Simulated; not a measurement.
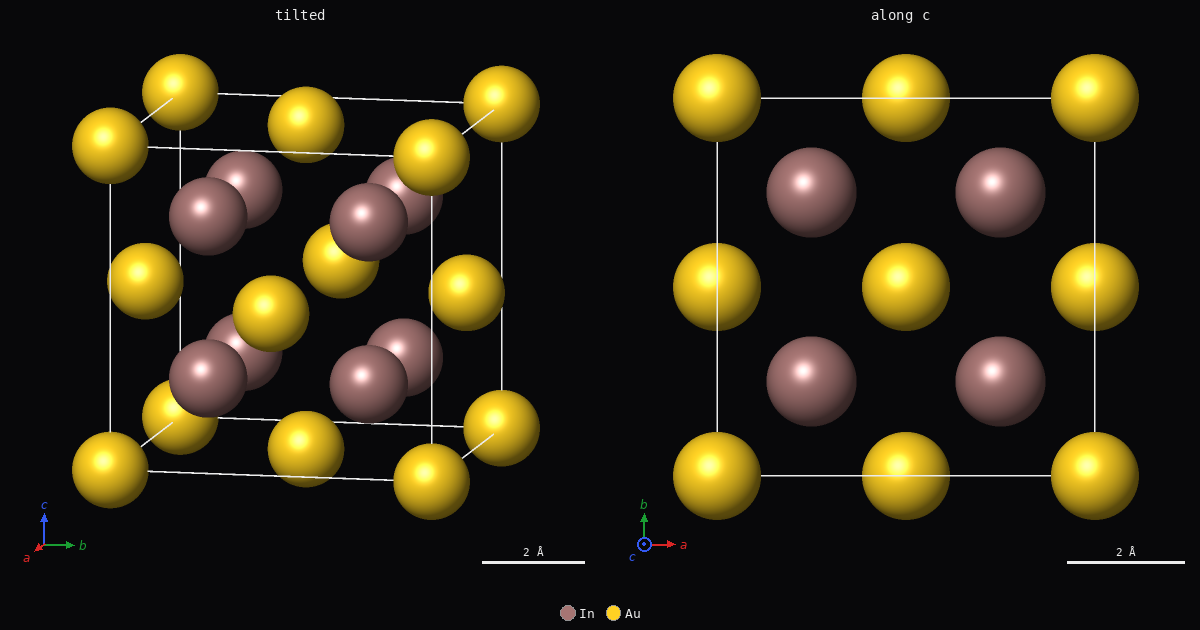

Spheres-only drawing of the structure, looking slightly off an axis and along the c axis. Lines trace the edges of the conventional unit cell.

Size of the cell: a = 6.502 Å, b = 6.502 Å, c = 6.502 Å, α = 90.00°, β = 90.00°, γ = 90.00°.

Q: What is the chemical formula?

A: In$_{2}$Au. The cell holds 8 In, 4 Au, counting shared atoms by their share.

Q: Which of the Bravais lattices applies?

A: Face-centred cubic.

Q: Identify the structure type.

A: Fluorite (CaF₂ type).

The model was built from a structure as deposited in the Crystallography Open Database. Earlier steps of the study may have refined or changed the cell and positions. The program was used for an electronic-structure calculation on it.

A run of the PBEsol single point behind this (3 atoms in its input) needed 1.8 s of wall time on one thread of Arm Neoverse V2, with a peak memory of 0.33 GiB. The host was shared, and the program was a development build.
